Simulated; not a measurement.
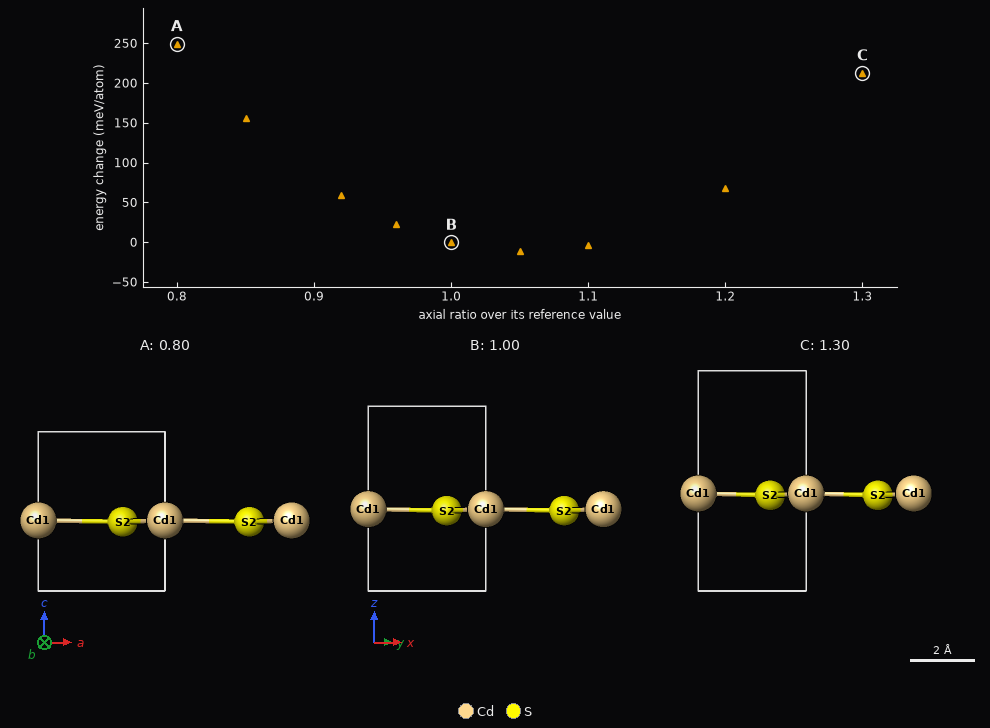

A scan of solid CdS (P3m1): the ratio of the cell's length along z to its lengths across, counted as 1 for the reference, is changed at fixed volume (a c/a path), with the atoms kept at their fractional coordinates. x, y and z are the Cartesian axes of the input. The lettered frames are marked on the plot. A ball-and-stick model of the cell of the calculation, repeated 2 × 2 × 1 with one cell outlined, seen along the b axis.

Level of theory: DFT PBEsol, scalar-relativistic, plane waves, PAW. Settings: plane-wave cutoff 420 eV; k-point mesh 9 × 9 × 6; occupations gaussian; smearing width 0.05 eV; no spin polarisation. Energies (free energies at the smearing named) are counted from the cell as listed in its source, which wasn't relaxed.

Read off the main features of the energy profile.

Answer. Of the computed points the lowest is at the relative ratio 1.05, −11.4 meV/atom. The unrelaxed reference is under a pressure of −1.5 GPa. The distortion keeps the space group P3m1. At the relative ratio 1.30 the cell of the drawing goes a 4.261 → 3.904 Å, b 4.261 → 3.904 Å, c 5.804 → 6.914 Å.

Cost: 9 of the runs behind this (PBEsol single point; inputs of 2 atoms) needed 7 to 8.7 s of wall time each (median 8.1 s), on one thread (processor not recorded). The program was a development build.
